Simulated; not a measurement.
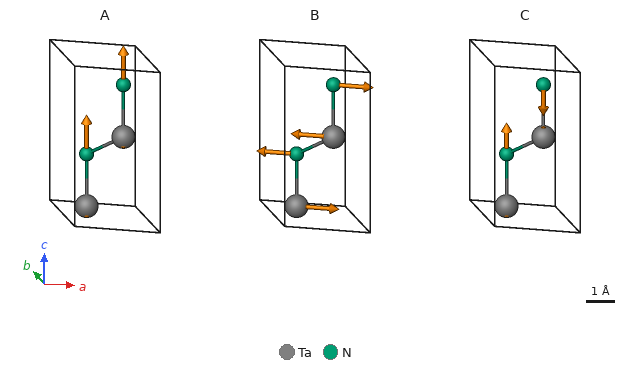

Modes of a crystal of TaN at 1.02 times its rest volume, space group P6₃mc (No. 186), at the zone centre (one member of each degenerate set). Displacements are drawn as orange arrows; their common scale and sign are arbitrary. The picture is a ball-and-stick view of the cell of the calculation, seen slightly off an axis.

These are results of DFT PBE, scalar-relativistic, plane waves, PAW, not measurements.

The frequencies depend somewhat on the k-mesh and the smearing.

Give the symmetry species and the selection rules of each.

Answer. A is A₁, infrared- and Raman-active by symmetry (613 cm⁻¹). B is E₂, Raman-active by symmetry (88 cm⁻¹). C is B₁, silent by symmetry (neither infrared- nor Raman-active) (534 cm⁻¹). In a metal the free carriers screen the infrared response.

The PBE phonon run behind this took 10 min (wall time) on one thread of Intel Xeon Platinum 8375C (Ice Lake), with a peak memory of 2.3 GiB. The host was shared, so the time is rough. The program was a development build.
